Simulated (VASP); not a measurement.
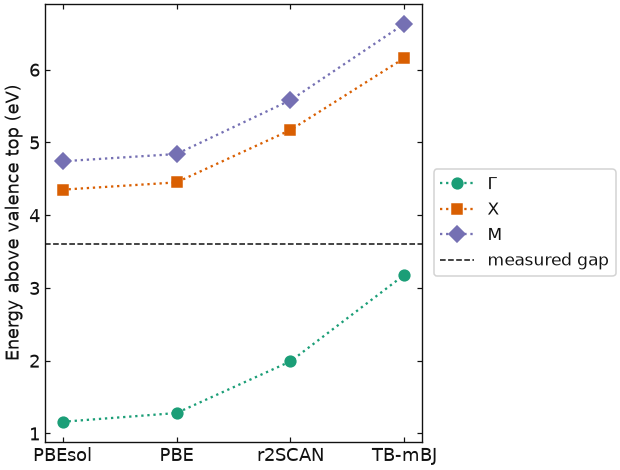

Lowest conduction level at each named k point, counted from the valence-band top at Γ, by several methods on one cell of rutile-type SnO$_{2}$, space group P4_2/mnm, 6 atoms in the cell; a = 4.738 Å, c = 3.187 Å (tetragonal axes). All runs are without spin-orbit coupling and carry no moments. The dashed line is the measured gap, 3.60 eV (doi:10.3390/ma12142315).

Question: How far does each method lie from the measured gap?

Answer: The misses are −2.44 eV for PBEsol, −2.32 eV for PBE, −1.61 eV for r2SCAN and −0.42 eV for TB-mBJ. TB-mBJ is closest on these settings. The measured value also holds zero-point and thermal shifts and spin-orbit coupling, which these runs lack.

Question: Does r2SCAN shift these levels rigidly from PBE?

Answer: The shifts are +0.71 eV at Γ, +0.72 eV at X and +0.74 eV at M, and at points that aren't plotted +0.85 eV (Z), +0.85 eV (R) and +0.82 eV (A): over the named points that both runs hold, a spread of 0.14 eV on a mean of 0.78 eV, so one shift describes them only roughly.

Question: How do the methods rank at Γ?

Answer: From low to high: PBEsol 1.16, PBE 1.28, r2SCAN 1.99, TB-mBJ 3.18 eV.

| method | program | Γ (eV) | X (eV) | M (eV) |
| --- | --- | --- | --- | --- |
| PBEsol | VASP | 1.16 | 4.35 | 4.74 |
| PBE | VASP | 1.28 | 4.45 | 4.84 |
| r2SCAN | VASP | 1.99 | 5.17 | 5.58 |
| TB-mBJ | VASP | 3.18 | 6.16 | 6.63 |

Settings. PBEsol: VASP PAW PBE potentials, release 64 (Sn_d, O_s), 6×6×8 k mesh, 400 eV cutoff, Fermi-Dirac smearing of 0.1 eV (VASP). PBE: VASP PAW PBE potentials, release 64 (Sn_d, O), 8×8×12 k mesh, 800 eV cutoff, Gaussian smearing of 0.01 eV (VASP). r2SCAN: VASP PAW PBE potentials, release 64 (Sn_d, O), 6×6×8 k mesh, 520 eV cutoff, Fermi-Dirac smearing of 0.05 eV (VASP 6.6.1). TB-mBJ: VASP PAW PBE potentials, release 64 (Sn_d, O), 6×6×8 k mesh, 520 eV cutoff, Fermi-Dirac smearing of 0.05 eV (VASP).

These are four of the 11 methods that were run on this cell. Runs that lie over 0.07 eV from the median of the programs for their method weren't drawn. PBEsol, r2SCAN and TB-mBJ: the PAW data sets were made with another functional. LDA, GGA and most meta-GGA functionals understate gaps. TB-mBJ: this is a model potential built to give gaps, with no total energy.

Cost: 4 of the runs behind this (VASP; inputs of 6 atoms) took 26 s to 46 min of wall time each, on one MPI rank of various AMD EPYC and Intel Xeon processors. Of these: r2SCAN band structure, 9.9 min; TB-mBJ band structure, 18 min. Launch command: `mpirun -np 1 vasp_std > vasp.out`. The times give a sense of scale, and aren't a controlled comparison. The hosts were shared, so the times are rough.
